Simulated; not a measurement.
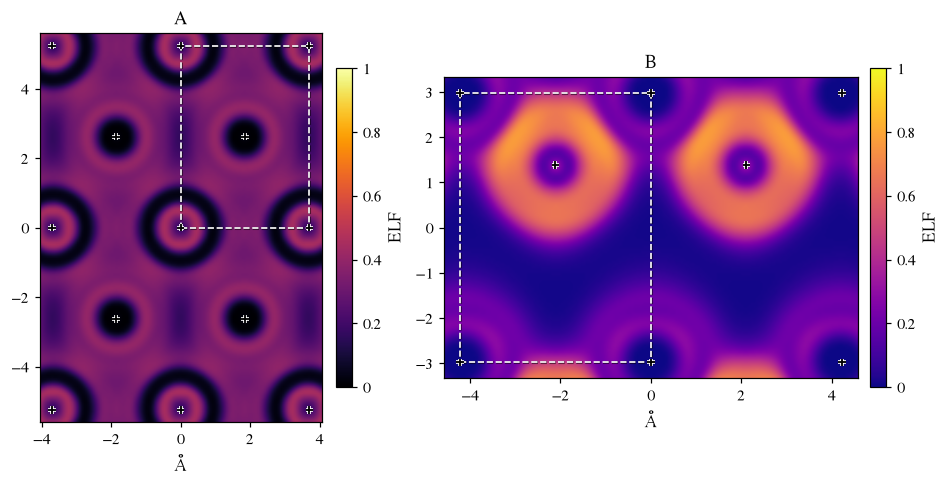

The ELF of 2 systems, each on a plane through atoms (crosses mark nuclei in the plane).

Level of theory: DFT r2SCAN, scalar-relativistic, plane waves, PAW.

System 1: InGaAs2, the (100) plane of the conventional cell. Space group P-4m2; a cell that goes back to a database of computed crystals (as listed there, or changed since), not necessarily the ambient phase; computed pressure about −2 GPa in this cell.

```xyz
4
Lattice="4.2250 0.0000 0.0000 0.0000 4.2250 0.0000 0.0000 0.0000 5.9621" Properties=species:S:1:pos:R:3 pbc="T T T"
In    0.0000    0.0000    2.9811
Ga    2.1125    2.1125    0.0000
As    2.1125    0.0000    4.5817
As    0.0000    2.1125    1.3804
```

System 2: MgTl, the (101̄) plane of the conventional cell. Space group Pm-3m; changed on purpose from its base cell (volume × 1.06); computed without spin polarisation.

```cif
data_structure
_symmetry_space_group_name_H-M 'P 1'
_symmetry_Int_Tables_number 1
_cell_length_a 3.7068
_cell_length_b 3.7068
_cell_length_c 3.7068
_cell_angle_alpha 90.000
_cell_angle_beta 90.000
_cell_angle_gamma 90.000
_cell_volume 50.93
loop_
_atom_site_label
_atom_site_type_symbol
_atom_site_fract_x
_atom_site_fract_y
_atom_site_fract_z
_atom_site_occupancy
Mg1 Mg 0.00000 0.00000 0.00000 1
Tl1 Tl 0.50000 0.50000 0.50000 1
```

> Match each panel to its system.

Panel A is system 2, MgTl: the plane holds Mg and Tl. Mg–Tl (3.21 Å): the ELF is about 0.40 at the midpoint. Panel B is system 1, InGaAs2: the plane holds In and As. In–As (2.65 Å): the ELF peaks at about 0.75 between the atoms, as expected for a covalent bond.

Of two timed runs behind this (r2SCAN single point; inputs of 2 to 4 atoms), the shorter took 20 s of wall time and the longer 93 s, on one thread of Arm Neoverse N1 or Intel Xeon at 2.5 GHz (Skylake/Cascade Lake). Launch command: `dft run input.yaml --threads 1 --pin off --max-ram 2560MiB --backend cpu --events-out ev --progress --plain --runs-dir out`. The hosts were shared, so the times are rough. The program was a development build.
